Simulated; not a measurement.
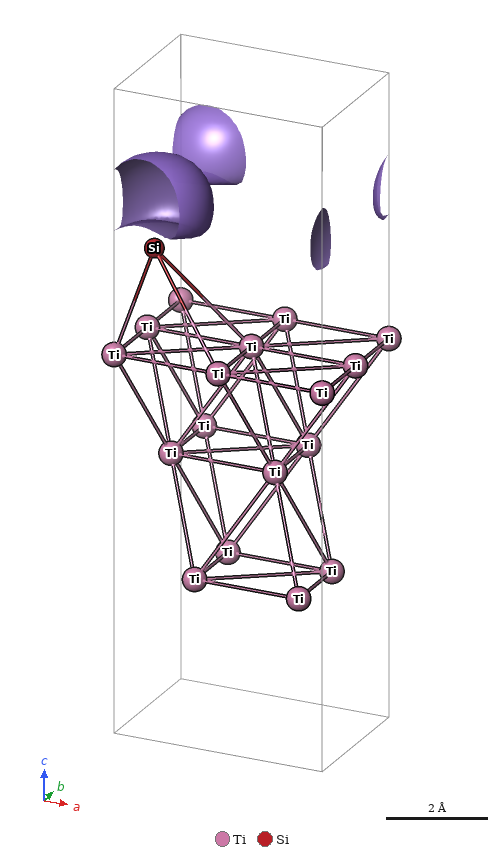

The picture shows: Ti$_{12}$Si (slab). Isosurface of the ELF at 0.85 (purple), seen slightly off an axis. Only the valence region is drawn (cores and ρ < 0.01 e/Å³ removed). Sticks mark near contacts.

Not relaxed (largest force 1.4 eV/Å); computed without spin polarisation; PAW files of the earlier set (soft_1).

Computed with DFT PBE+D3(BJ), scalar-relativistic, plane waves, PAW.

Core electrons are frozen (PAW), and the valence fields are smoothed inside the atomic spheres.

### Where are the electrons localised?

The surface consists of one lobe on Si, pointing away from the bonds (lone pairs), counted in one cell of 13 atoms. Counts are for one cell; the picture repeats the cell along the surface.

Values along some short contacts:
Ti–Si (2.35 Å): the ELF peaks at about 0.65 in the valence shell of Si, 0.9 Å from its nucleus, and is about 0.35 at the midpoint. Ti–Ti (2.78 Å): the ELF is about 0.25 at the midpoint; no localised pair shows between them.

### Does the calculation give a band gap?

It is metallic or semimetallic at this level of theory: no gap opens.

Run time: the PBE+D3(BJ) single point behind this (13 atoms in its input) took 18 s of wall time on 2 threads of AMD EPYC 9R45 (Zen 5), with a peak memory of 1.2 GiB. Command: `dft run input.yaml --threads 2 --pin off --max-ram 6144MiB --backend cpu --events-out ev --progress --plain --runs-dir out`. The host was shared, so the time is rough. The program was a development build.
